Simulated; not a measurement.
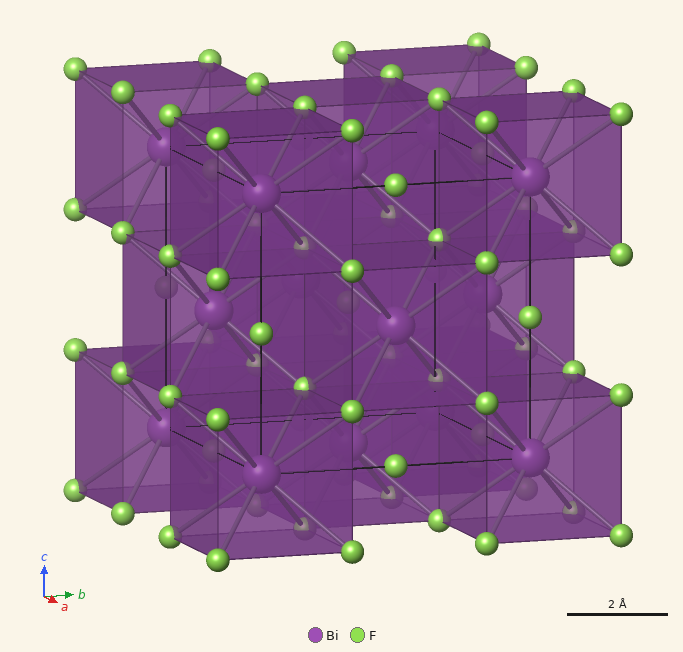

An orthographic polyhedral view of the structure, slightly off an axis. The outline marks the conventional unit cell. Some atoms of the next cells are drawn as well. Cell: a = 5.71 Å, b = 5.71 Å, c = 5.71 Å, α = 90.00°, β = 90.00°, γ = 90.00°.

Origin of the cell: a structure as deposited in the Crystallography Open Database, scaled to 95.0 % of the listed volume. The structure drawn was relaxed with DFT, PAW plane waves, r2SCAN.

**What structure is drawn here?**

The material is BiF₃. Symmetry: Fm-3m (No. 225), face-centred cubic lattice. Among the common structure types it is D0₃ (BiF₃ or Fe₃Al type). Counting shared atoms by their share gives 4 Bi, 12 F, or 16 atoms. The polyhedra are BiF8 cubes; they share edges. Bi is surrounded by eight F in a cubic arrangement at about 2.5 Å. F takes two kinds of site: 4b with no bonds drawn; 8c with four Bi in a tetrahedral arrangement at about 2.5 Å.

Theory: DFT, PAW plane waves, r2SCAN. Numerical settings: 500 eV cutoff, k-points about 0.24 Å⁻¹ apart, Fermi-Dirac smearing of 0.1 eV, no spin polarisation.

**Is it conducting or gapped at this level?**

An insulator at this level, with a gap of 4.91 eV on the k-mesh.

**List the Bader charges.**

Bi +2.31 e; F -0.77 e.

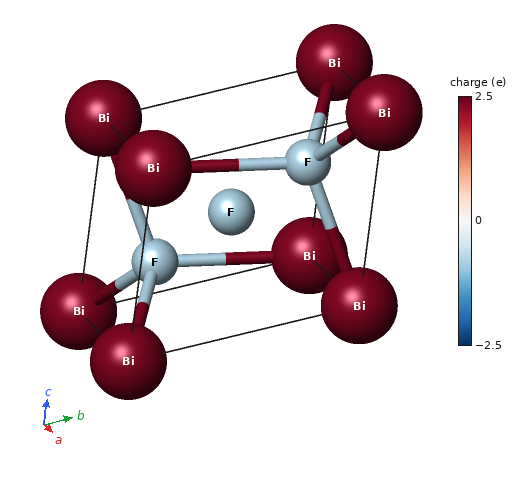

The atoms coloured by those charges. The run's cell of 4 atoms is drawn, so axes and origin can differ from the first picture.

**Is this the optimised geometry for these settings?**

Yes. All forces vanish to within 0.01 eV/Å. The pressure is 0.0 GPa, close to zero.

The run behind this (4 atoms in its input) needed 41 s (wall time) on 2 threads of Arm Neoverse N1, with a peak memory of 0.53 GiB. The command was `dft run input.yaml --threads 2 --pin off --max-ram 2560MiB --backend cpu --events-out ev --progress --plain --runs-dir out`. The host was shared with other jobs. The program was a development build.
